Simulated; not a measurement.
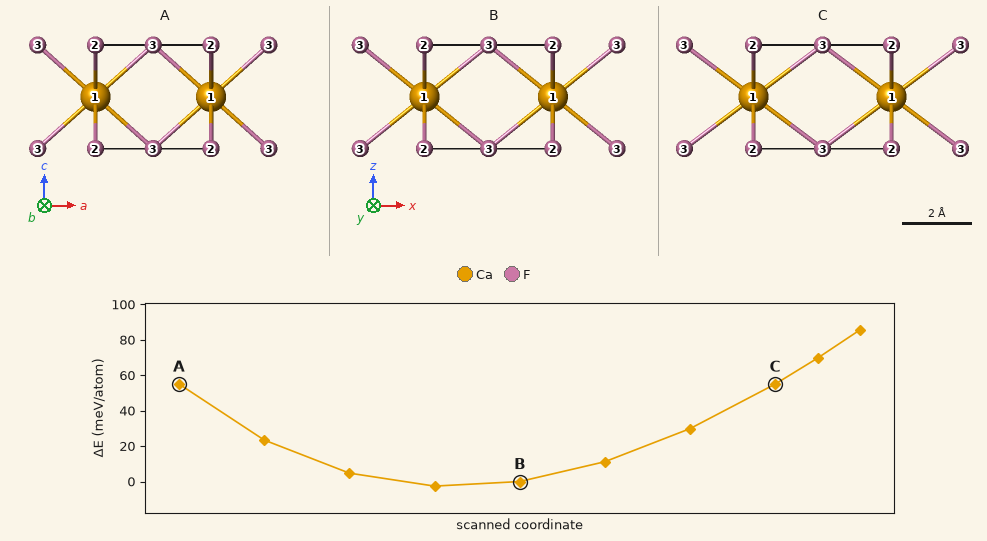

A scan of solid CaF2 (P4/mmm) along one coordinate. x, y and z are the Cartesian axes of the input. The picture is a ball-and-stick view of the cell of the calculation, seen along the b axis.

Theory: DFT r2SCAN, scalar-relativistic, plane waves, PAW. Settings: plane-wave cutoff 500 eV; k-point mesh 6 × 6 × 8; occupations gaussian; smearing width 0.05 eV; no spin polarisation. Energies (free energies at the smearing named) are counted from the cell as listed in its source, which wasn't relaxed.

Question: What is being scanned?

Answer: The cell is strained along x alone, with the atoms kept at their fractional coordinates. In the frames the strain is −0.10 (A), 0.00 (B), 0.075 (C). The lowest computed point lies at the strain −0.025 (−2.6 meV/atom). At the ends of the scan the energy is 55.1 meV/atom (−0.10) and 85.7 meV/atom (0.10). The unrelaxed reference is under a pressure of −3.3 GPa, which tilts the curve. The distortion takes the space group from P4/mmm to Pmmm. At the strain −0.10 the cell of the drawing goes a 3.750 → 3.375 Å.

Time and hardware: 10 of the runs behind this (r2SCAN single point; inputs of 3 atoms) took 4.4 to 7.6 s of wall time each (median 6.1 s), on one thread of Arm Neoverse V2 or virtual AMD Turin (Zen 5). The hosts were shared, and the program was a development build.
